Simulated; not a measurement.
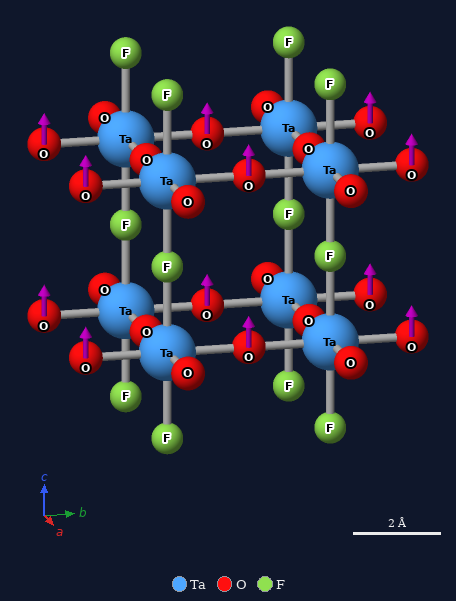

A symmetric starting cell of TaO2F. The purple arrows show how the atoms are displaced, magnified 5 times. A ball-and-stick model of the cell of the calculation, seen slightly off an axis.

All numbers below come from DFT PBE, scalar-relativistic, plane waves, PAW. Set-up: plane-wave cutoff 420 eV; k-point mesh 8 × 8 × 8; occupations gaussian; smearing width 0.02 eV; no spin polarisation.

### Describe the change and its computed effect.

A single atom, O, is moved by 0.15 Å along +c. No relaxation follows. The starting cell wasn't computed here and needn't be at equilibrium, so the pressure needn't be due to the change alone. The pressure is −1.4 GPa (not all of it need come from the change, since the unchanged cell can be under pressure at this level too). The principal stresses (compression positive) are −0.1 GPa along c, −1.1 GPa along a, −3.1 GPa along b. The largest force is 0.51 eV/Å, on the F atom, along +c. The forces point partly back along the displacements (cosine −0.33). Some distances before and after: O–Ta 1.945 → 1.945 to 1.950 Å. The space group (tolerance 0.01 Å) goes from P4/mmm (No. 123) to Pmm2 (No. 25).

Run time: the PBE single point behind this (4 atoms in its input) needed 7.1 s on one thread (processor not recorded). The program was a development build.
